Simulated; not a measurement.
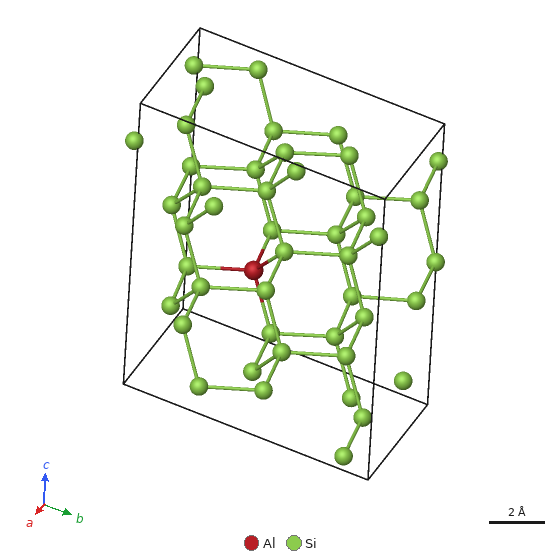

Structure drawing (ball-and-stick), viewed slightly off an axis. The lines enclose the supercell; boundary atoms appear with their images. The host is Si, in a cell of 40 sites, and the cell carries a charge of -1.

> What imperfection does the supercell contain?

Aluminium on a silicon site (a substitutional impurity). It is bonded to four Si in a tetrahedral arrangement at about 2.4 Å.

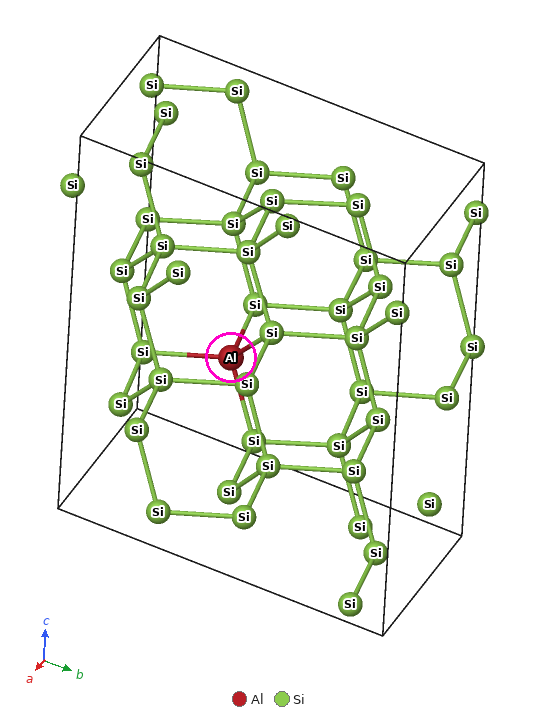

The same cell with a ring at the defect's site.

The atoms were relaxed in the host's cell with the program, DFT PBE, scalar-relativistic, plane waves, PAW.

Run time: the PBE relaxation behind this (40 atoms in its input) took 46 s of wall time on 4 threads of Arm Neoverse V2, with a peak memory of 2.2 GiB. The machine was shared with other jobs. The program was a development build.
